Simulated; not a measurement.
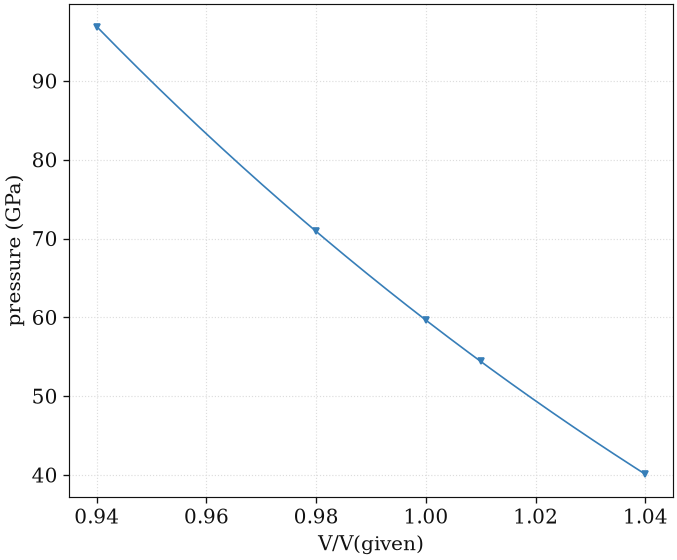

The figure shows the pressure against V/V(given).

Calculation: periodic Kohn-Sham DFT of a crystal at fixed atoms, scaled to the stated factor times the given cell; pressure positive in compression. Level: PBE.

**For which of these solids was it computed?**
A. Ga, C2/c (No. 15), 18.5 Å³/atom
B. ZrS₂, P-3m1 (No. 164), 22.3 Å³/atom
C. TaN, P6_3/mmc (No. 194), 9.9 Å³/atom
D. ZrO₂, P4_2/nmc (No. 137), 11.2 Å³/atom

C, TaN: pressure from 40.1 GPa to 96.9 GPa. The others give: ZrO₂, pressure from −3.9 GPa to 22.9 GPa; Ga, pressure from −0.744 GPa to 5.153 GPa; ZrS₂, pressure from −2.346 GPa to 7.602 GPa.

For Ga, limits of the calculation: no gap: field gradients move with the k mesh; the atomic fractions, and in a volume scan the shape, are frozen while scaling, which makes layered, chain and framework solids too stiff.

For TaN, limits of the calculation: cell far from its zero-pressure volume; field gradient without spin-orbit coupling on heavy atoms; no gap: field gradients move with the k mesh; no spin-orbit coupling on heavy atoms; the volumes run don't bracket the minimum of the energy, so any equilibrium value is extrapolated; the atomic fractions, and in a volume scan the shape, are frozen while scaling, which makes layered, chain and framework solids too stiff.

For ZrO₂, limits of the calculation: the atomic fractions, and in a volume scan the shape, are frozen while scaling, which makes layered, chain and framework solids too stiff.

For ZrS₂, limits of the calculation: the atomic fractions, and in a volume scan the shape, are frozen while scaling, which makes layered, chain and framework solids too stiff.

Cost: 17 timed runs behind this (inputs of 2 to 6 atoms) needed 3.2 to 48 s of wall time each (median 8.4 s), on 1 to 2 threads of various Arm Neoverse and Intel Xeon processors. Launch command of the longest: `dft run input.yaml --threads 1 --pin off --max-ram 4096MiB --backend cpu --events-out ev --progress --plain --runs-dir out`. The hosts were shared, and the program was a development build.
